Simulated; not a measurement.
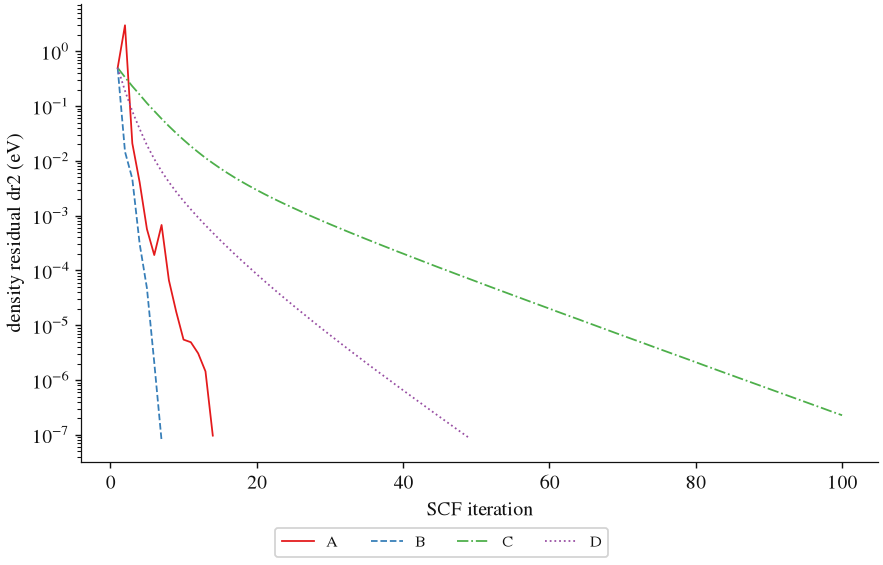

Several SCF runs on one cell, each with SCF settings of its own.
The run: TaAgO3 (R3c, 10 atoms in the cell), by DFT, LDA, PAW, plane waves, scalar-relativistic; cutoff 420 eV, 4×4×4 k-mesh, Fermi–Dirac smearing of 0.02 eV.
All start from atomic densities corrected by a trained network.
Iteration limit: 100.

Match the curves to the settings.
1. MSR1 mixing, preconditioner kerker
2. linear mixing, beta 0.2, Kerker
3. linear mixing, beta 0.05, no preconditioner
4. Broyden, beta 1.0, history 2, no preconditioner

Answer. A is 4 (Broyden, beta 1.0, history 2, no preconditioner): it converged in 14 iterations.
B is 1 (MSR1 mixing, preconditioner kerker): it converged in 7 iterations.
C is 3 (linear mixing, beta 0.05, no preconditioner): it stopped unconverged after 100 (slow but unfinished convergence).
D is 2 (linear mixing, beta 0.2, Kerker): it converged in 49 iterations.

Cost: 4 timed runs behind this (inputs of 10 atoms; 1 unconverged or failed) lasted 7.4 to 43 s of wall time each, on 2 threads of Intel Xeon at 2.5 GHz (Skylake/Cascade Lake). The hosts were shared, and the program was a development build.
